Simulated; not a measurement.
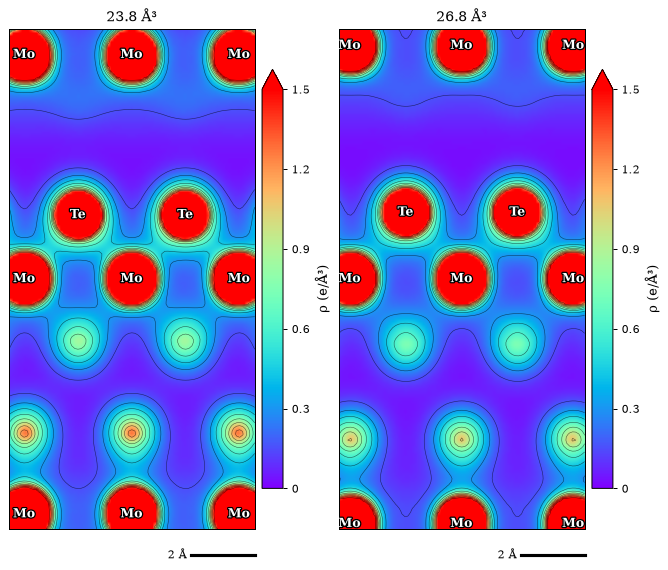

Te2Mo. The valence electron density of cells scaled evenly to different volumes (given per atom above each panel), on the (101̄) plane of each (indices in the axes of the cell below), at one length scale and on one colour scale.

Computed with Kohn-Sham DFT of a periodic cell, PBE with D3(BJ), built-in PAW.

Core electrons are frozen (PAW), and the valence fields are smoothed inside the atomic spheres.

The largest cell:

```
CELL_PARAMETERS angstrom
6.45415 0.00000 0.00000
0.00000 3.53704 0.00000
-0.96536 0.00000 14.09882
ATOMIC_POSITIONS crystal
Te 0.94370 0.75000 0.60450
Te 0.05630 0.25000 0.39550
Te 0.90300 0.25000 0.85140
Te 0.09700 0.75000 0.14860
Te 0.41120 0.75000 0.89550
Te 0.58880 0.25000 0.10450
Te 0.44320 0.25000 0.64840
Te 0.55680 0.75000 0.35160
Mo 0.81670 0.75000 0.99260
Mo 0.18330 0.25000 0.00740
Mo 0.68190 0.25000 0.49340
Mo 0.31810 0.75000 0.50660
```

| volume (Å³/atom) | Te–Mo contact in the plane (Å) | ρ at its midpoint (e/Å³) | pressure (GPa) | 
| --- | --- | --- | --- |
| 23.78 | 2.644 | 0.487 | 6.1 | 
| 25.30 | 2.699 | ? | ? | 
| 26.82 | 2.752 | 0.416 | −5.8 | 

Question: Estimate the missing row, and compare with the calculation.

Answer: Over the known rows ln ρ falls by 1.46 per Å of Te–Mo distance (the line through the two), which gives 0.449 e/Å³ at 2.699 Å; the calculation gives 0.449 e/Å³. For the pressure, a straight line in volume between the neighbouring rows gives 0.2 GPa; the calculation gives −0.8, lower because pressure rises ever faster on compression.

Time and hardware: 3 timed runs behind this (PBE+D3(BJ) single point; inputs of 12 atoms) took 18 to 23 s of wall time each, on 2 threads of Intel Xeon 6975P-C (Granite Rapids). Launch command: `dft run input.yaml --threads 2 --pin off --max-ram 5120MiB --backend cpu --events-out ev --progress --plain --runs-dir out`. The hosts were shared, so the times are rough. The program was a development build.
